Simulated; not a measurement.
AlN

Input file:

```
crystal:
  lattice:
    - [0.0, 2.1839935596, 2.1839935596]
    - [2.1839935596, 0.0, 2.1839935596]
    - [2.1839935596, 2.1839935596, 0.0]
  atoms:
    - { symbol: Al, position: [0.0, 0.0, 0.0] }
    - { symbol: "N", position: [0.25, 0.25, 0.25] }
hamiltonian:
  xc: revpbe
  pseudopotentials: { kind: paw }
kpoints:
  mp_grid: { grid: [10, 10, 10] }
  band_path:
    path:
      - [[0.0, 0.0, 0.0], [0.5, 0.0, 0.5], [0.5, 0.25, 0.75], [0.375, 0.375, 0.75], [0.0, 0.0, 0.0], [0.5, 0.5, 0.5], [0.625, 0.25, 0.625], [0.5, 0.25, 0.75], [0.5, 0.5, 0.5], [0.375, 0.375, 0.75]]
      - [[0.625, 0.25, 0.625], [0.5, 0.0, 0.5]]
    npoints: 14
scf:
  occupations: { method: fermi_dirac, width: 0.05 }
  n_extra_bands: 6
output:
  forces: true
  stress: true
  eigenvalues: true
  fatbands: false
  write_density: true
  write_potential: true
  elf: true
  volumetric_format: npy
```

Run with:

```sh
dft run input.yaml --threads 2 --pin off --max-ram 5120MiB --backend cpu --events-out ev --progress --plain --runs-dir out
```

Below, planes, directions and counts refer to the conventional cell (a = 4.37 Å, b = 4.37 Å, c = 4.37 Å, α = 90.00°, β = 90.00°, γ = 90.00°).

Space group F-43m; a cell that goes back to a database of computed crystals (as listed there, or changed since), not necessarily the ambient phase; computed pressure about 8 GPa in this cell.

Method: Kohn-Sham DFT of a periodic cell, revPBE, built-in PAW.

The density is the valence pseudo-density of a PAW calculation; it isn't the true density close to the nuclei.

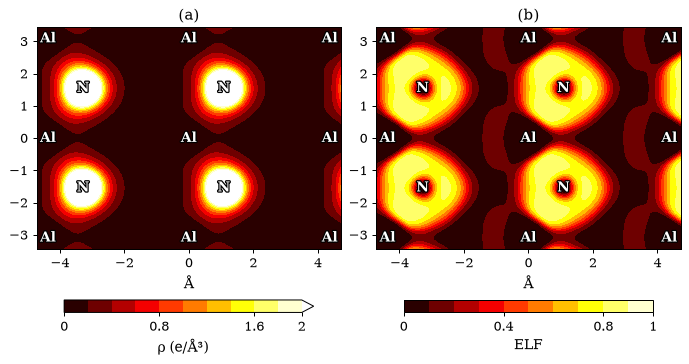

Figure 1. (a) valence pseudo-density; (b) ELF on the (101) plane of the conventional cell.

Question: Describe what can be read from this map.

Answer:
- The plane passes through Al and N nuclei.
- Al–N (1.89 Å): ρ is about 0.68 e/Å³ halfway; the ELF peaks at about 0.90 in the valence shell of N, 0.8 Å from its nucleus, and is about 0.85 at the midpoint.
- Between the atoms the lowest density in this plane is 0.05 e/Å³.

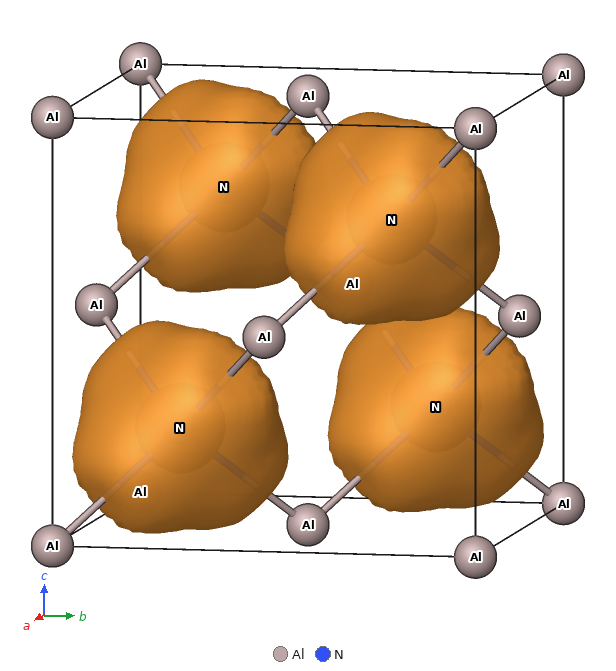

Figure 2. Isosurface of the ELF at 0.7 (orange), seen slightly off an axis. Only the valence region is drawn (cores and ρ < 0.01 e/Å³ removed). Sticks mark near contacts.

Question: Identify the bonds, lone pairs and shells in this picture.

Answer: The ELF exceeds this value in four regions on N in which the atom's valence shell and bonds are merged, counted in one cell of 8 atoms. Regions shared between cells count once.

Question: Does the calculation give a band gap?

Answer: It is gapped, with a Kohn–Sham gap of 3.4 eV on the k-point mesh (the band edges may lie off the mesh, which would make the gap smaller).

Time and hardware: the revPBE band structure behind this (2 atoms in its input) took 1.1 s of wall time on 2 threads of Arm Neoverse V2, with a peak memory of 0.26 GiB. The host was shared with other jobs. The program was a development build.
